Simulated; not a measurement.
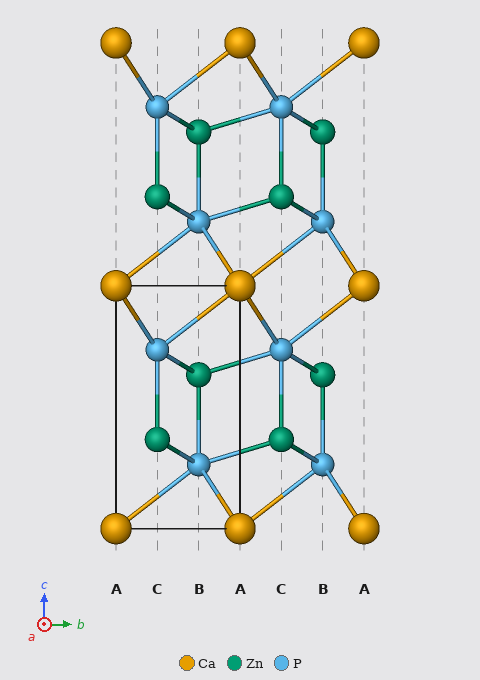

Projection along an edge of the hexagonal mesh, stacking direction c upwards. The dashed lines mark the three columns A (0, 0), B (1/3, 2/3) and C (2/3, 1/3). The sequence starts with the first layer at or above the cell's origin.

CaZn₂P₂ (space group P-3m1, No. 164). Coordinates: the input geometry of an electronic-structure calculation (not necessarily at equilibrium).

Question: Read off the stacking sequence over one period.

Answer: Ca(A) – P(B) – Zn(C) – Zn(B) – P(C) (five layers in 6.81 Å).

Question: How are the P layers alone stacked?

Answer: P layers alone: BC, the hexagonal close-packed type.

Question: Which positions between or in the P layers do the other atoms fill?

Answer: Zn: two tetrahedral sites; Ca: one octahedral site (per hexagonal cell).

The run behind this (5 atoms in its input) took 42 s on 2 threads (processor not recorded). The command was `dft run input.yaml --threads 2 --pin off --max-ram 6144MiB --backend cpu --events-out ev --progress --plain --runs-dir out`. The program was a development build.
